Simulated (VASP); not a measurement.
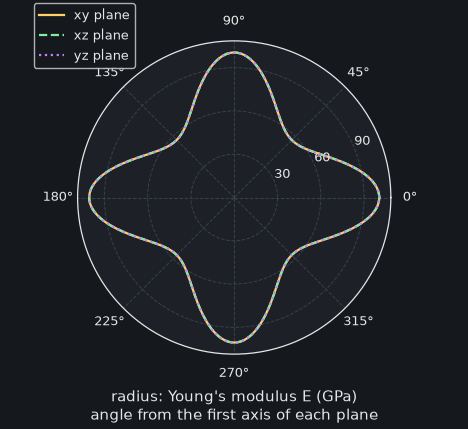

The figure shows the Young's modulus as a function of direction in the xy, xz and yz planes.

Method: plane-wave DFT, no spin polarisation; elastic constants in Voigt order on the axes of the given cell (VASP 6.6.1). Level: PBEsol.

Q: For which of these solids was it computed?
A. CsBr, Pm-3m (No. 221), 38.2 Å³/atom
B. BaS, Fm-3m (No. 225), 32.2 Å³/atom
C. ScS, Fm-3m (No. 225), 17.1 Å³/atom

A: B, BaS: E along x, y, z: 101, 101, 101 GPa. The others give: ScS, E along x, y, z: 265, 265, 265 GPa; CsBr, E along x, y, z: 27.9, 27.9, 27.9 GPa.

Time and hardware: 3 timed runs behind this (PBEsol elastic-constant) needed 3.1 to 37 min of wall time each, on one MPI rank of AMD EPYC 9R45 (Zen 5) or Intel Xeon 6975P-C (Granite Rapids). Shared hosts.
